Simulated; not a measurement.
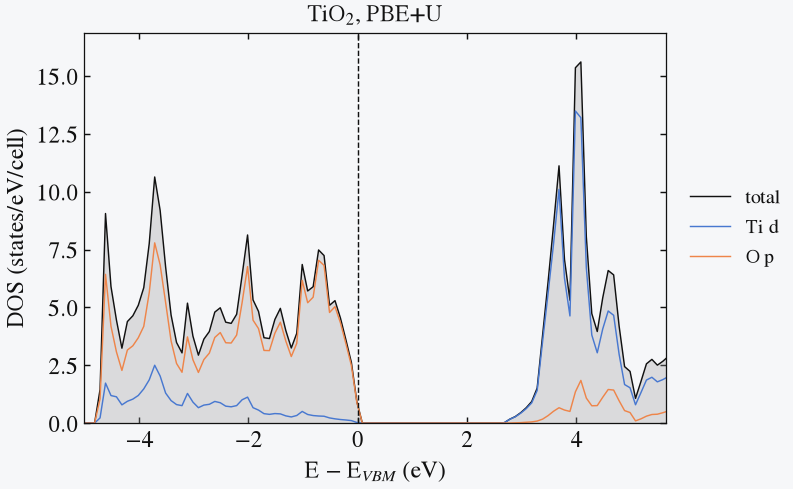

Density of states. Energies are counted from the top of the valence band. The partial curves are projected on Löwdin-orthogonalised atomic shells.

System: anatase TiO$_{2}$, space group I4_1/amd (No. 141), 6 atoms in the primitive cell; a = 3.784 Å, c = 9.515 Å (tetragonal axes).

Computed with an electronic-structure code: PBE, Ti d U = 4 eV, built-in PAW, no spin polarisation, no spin-orbit coupling, 10×10×10 k mesh in the self-consistent step, 420 eV cutoff, Fermi-Dirac smearing of 0.05 eV.

> Is there a gap at the Fermi level, and how wide?

There is a gap; over the k points computed it is 2.65 eV.

> Where is the tallest peak in the window, and which states make it?

The tallest peak in the window is at 4.1 eV; by projected weight it is Ti d (87 %).

> What is the character of the states on either side of the gap?

By projected weight, the top eV of the valence band is O p almost alone; the bottom eV of the conduction band is Ti d almost alone. The gap is of charge-transfer type, from anion p to metal d states.

The density of states comes from the program's own step for it, whose mesh and broadening can differ from those of the self-consistent step. The cell is at 9 GPa in this functional.

Run time: a run of the calculation behind this (6 atoms in its input) took 14 s of wall time on 2 threads of Intel Xeon 6975P-C (Granite Rapids), with a peak memory of 1 GiB. Command: `dft run input.yaml --threads 2 --pin off --max-ram 5632MiB --backend cpu --events-out ev --progress --plain --runs-dir out`. The host was shared, and the program was a development build.
